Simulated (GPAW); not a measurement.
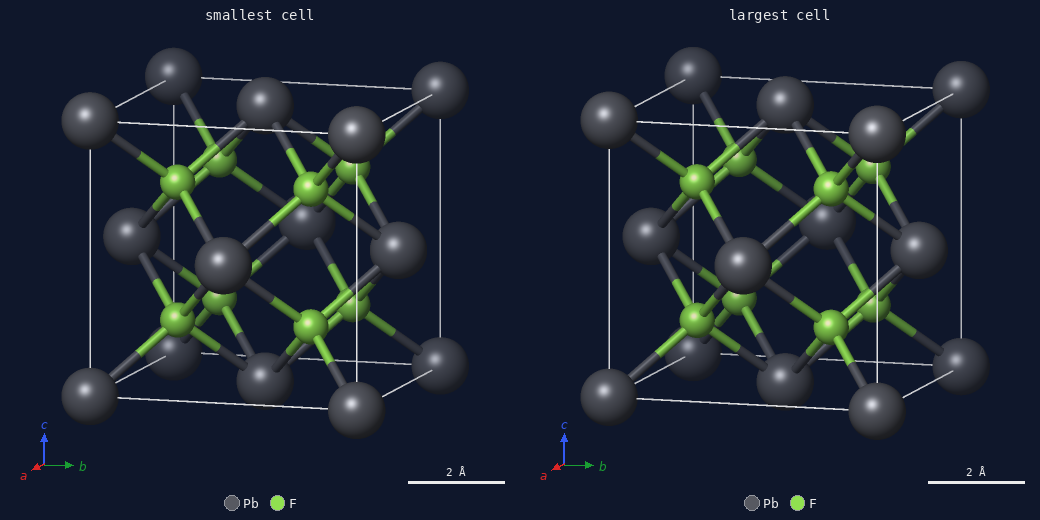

PbF2, fluorite (CaF₂ type), space group Fm-3m (No. 225), relaxed (cell and atoms, zero pressure) with five choices of dispersion term on top of PBEsol; the smallest and the largest of the relaxed conventional cells are drawn to one scale (sticks follow a distance rule). The start was a structure as deposited in the Crystallography Open Database.

Alike in all runs: GPAW 26.7.0; functional PBEsol; potentials PAW data sets generated in the run's folder for this functional; cutoff 800 eV; k mesh 8 × 8 × 8 on the run's cell of 3 atoms; occupations fermi-dirac, width 0.05 eV; no spin polarisation; no spin-orbit coupling.

```tsv
level	volume (Å³/atom)	a (Å)	gap (eV)
none	16.76	5.859	4.22
D3	16.63	5.844	4.22
D3(BJ)	16.50	5.828	4.21
D4	16.61	5.841	4.22
D3(BJ)-ATM	?	?	?
```

**What does D3(BJ)-ATM give?**

Volume 16.53 Å³/atom; a 5.831 Å; gap 4.21 eV. That is between D3(BJ) and D4 in volume.

**Order the levels by the relaxed volume, smallest first.**

D3(BJ) (16.50 Å³/atom), D3(BJ)-ATM (16.53 Å³/atom), D4 (16.61 Å³/atom), D3 (16.63 Å³/atom), none (16.76 Å³/atom). Rows within a few tenths of a per cent can't be told apart.

Gaps are the least found on the k-mesh, which can miss the band edges.

Caveat: later steps reuse the first step's grids; spin-orbit coupling is left out, which shifts the gaps of compounds of heavy elements; semilocal functionals give gaps below the measured ones.

Time and hardware: 5 timed runs behind this (inputs of 3 atoms) needed 1.9 to 6 min of wall time each (median 2.5 min), on one thread of Arm Neoverse V1. For example: PBEsol+D3 cell relaxation, 1.9 min; PBEsol cell relaxation, 2 min; PBEsol+D3(BJ) cell relaxation, 2.5 min; PBEsol+D4 cell relaxation, 6 min. The times give a sense of scale, and aren't a controlled comparison. The hosts were shared, so the times are rough.
